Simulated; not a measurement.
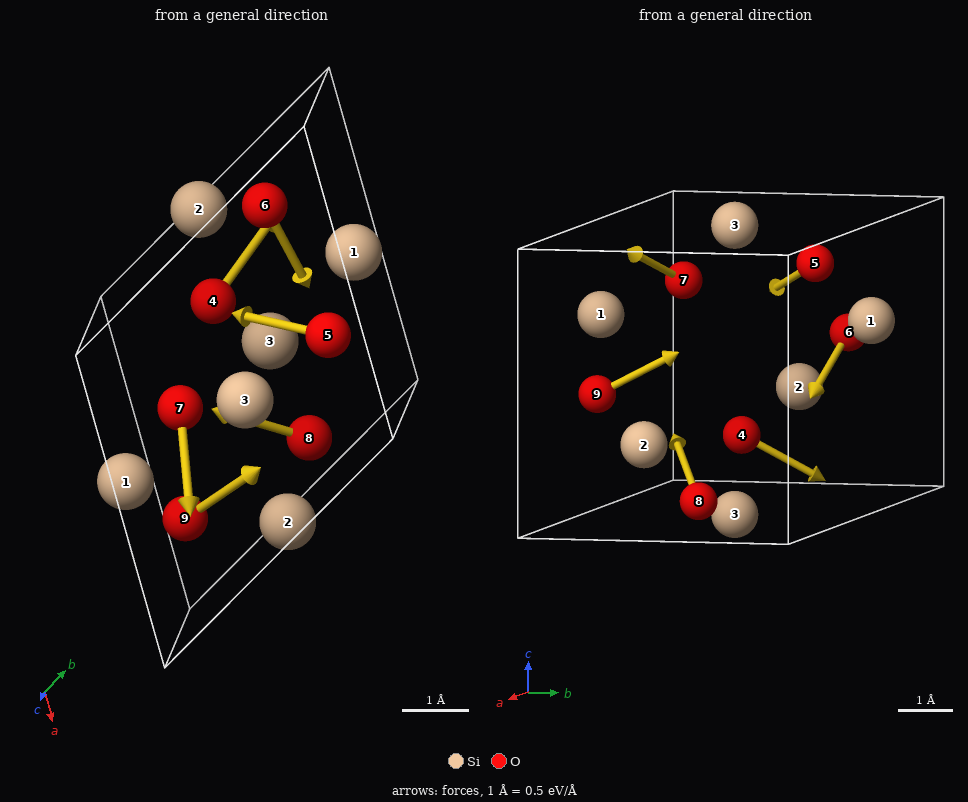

An orthographic spheres-only view of the structure, from two general directions. The lines enclose the simulation cell; boundary atoms appear with their images. The arrows are the computed forces on the atoms.

System: SiO2. The numbers come from an electronic-structure code, DFT PBE+D3(BJ), scalar-relativistic, plane waves, PAW, using a kinetic-energy cutoff of 420 eV, the zone sampled with 6×6×4 points, Gaussian smearing of 0.05 eV, no spin polarisation.

Are the atoms in equilibrium?

Answer. No. The atoms still feel forces of up to about 0.74 eV/Å, far above a usual threshold of 0.01 to 0.03 eV/Å.

Its origin is a structure as deposited in the Crystallography Open Database. The cell was then strained or its atoms displaced on purpose. It was the input of a calculation with the program.

Run time: the PBE+D3(BJ) single point behind this (9 atoms in its input) took 1.8 s of wall time on 2 threads of Intel Xeon 6975P-C (Granite Rapids), with a peak memory of 0.43 GiB. The host was shared with other jobs. The program was a development build.
